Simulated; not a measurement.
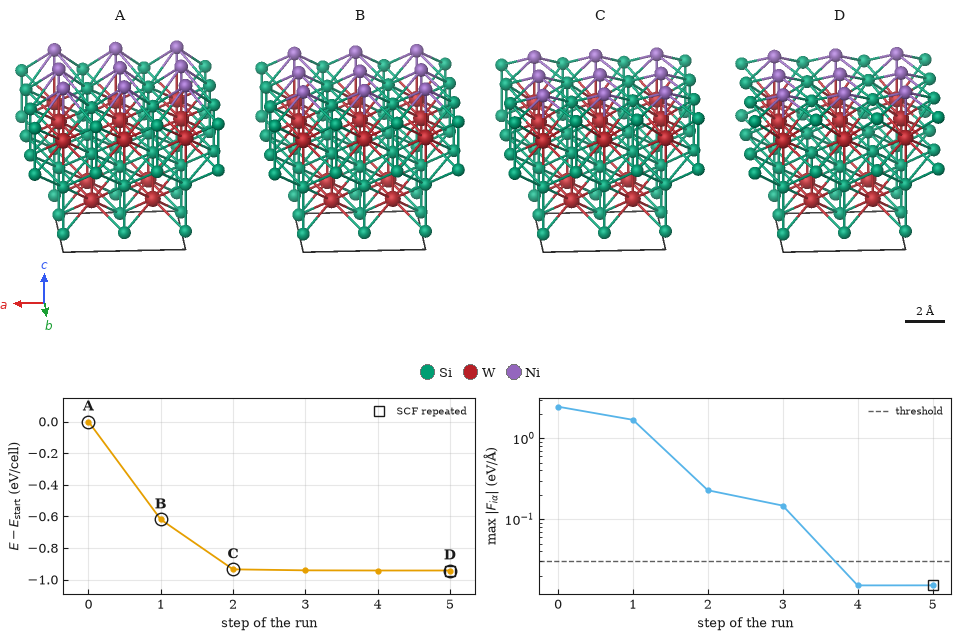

Frames of a constrained relaxation of a slab of composition Si₄NiW₂ (cut from the I4/mmm phase), marked on the history of the run. Style: ball-and-stick. Shown: the 2 × 2 repeat of the cell, outlined in the plane, without the vacuum, from a free direction.

Case: Ni put at a top W site. The slab is the (0 0 1) face of Si2W with Ni on it. 3 atoms are held fixed.

Method: DFT PBEsol, scalar-relativistic, plane waves, PAW.

Input file:
```yaml
crystal:
  lattice:
    - [3.2024995631, 0.0, 0.0]
    - [0.0, 3.2024995631, 0.0]
    - [0.0, 0.0, 25.494890223]
  atoms:
    - { symbol: Si, position: [0.0, 0.0, 0.3334001412] }
    - { symbol: W, position: [0.5, 0.5, 0.3841362679] }
    - { symbol: Si, position: [0.0, 0.0, 0.4348723945] }
    - { symbol: Si, position: [0.5, 0.5, 0.4844341096] }
    - { symbol: W, position: [0.0, 0.0, 0.5348591182] }
    - { symbol: Si, position: [0.5, 0.5, 0.5841633358] }
    - { symbol: Ni, position: [0.0, 0.0, 0.6477054803], spin: 2.0 }
basis:
  ecutwfc: 420
kpoints:
  mp_grid: { grid: [9, 9, 1] }
hamiltonian:
  xc: pbesol
scf:
  occupations: { method: gaussian, width: 0.1 }
output:
  forces: true
  eigenvalues: true
  populations: true
magnetization:
  spin_polarized: true
relax:
  adjacent_minimum: "off"
  f_tol: 0.03
  max_steps: 70
  constraints: [{ sites: [0, 1, 2] }]
efield:
  axis: 3
  dipole_correction: true
  ramp_width: 0.04
```

Run as
```bash
dft run input.yaml --threads 1 --pin off --max-ram 2560MiB --backend cpu --events-out ev --progress --plain --runs-dir out
```

> Describe the path.

After 4 accepted moves (5 points after the start) the energy has fallen by 0.942 eV per cell of the calculation. The largest force component left free by the constraints goes from 2.5 to 0.015 eV/Å. 1 step only repeated the SCF at the same geometry. The largest move is that of Si6, 0.37 Å along the normal (+c). Largest moves by element: Si 0.37 Å, Ni 0.36 Å, W 0.01 Å. The lattice vectors keep their values. Among the contacts that change: W5–Ni7 2.877 → 2.503 Å, Si6–Ni7 2.784 → 2.432 Å, Si4–Si6 2.543 → 2.850 Å, W5–Si6 2.590 → 2.782 Å. Bond angles that change, for instance: Si6–Ni7–Si6 108.8° → 137.3°, Si6–Ni7–Si6 70.2° → 82.4°. The program noted that the starting moments weren't kept. Cost: 4.9 min on 1 thread of Intel(R) Xeon(R) Platinum 8175M CPU @ 2.50GHz (Skylake/Cascade Lake), on a shared host, peak memory 0.7 GiB. From step 0 to 1: Ni7 moves most (0.19 Å), energy −0.619 eV per cell of the calculation. From step 1 to 2: Ni7 moves most (0.19 Å), energy −0.315 eV per cell of the calculation. From step 2 to 5: Si6 moves most (0.07 Å), energy −7.3 meV per cell of the calculation.

Limits of the set-up: the periodic images lie only 3.2 Å apart, so the values are limited by the cell's size.
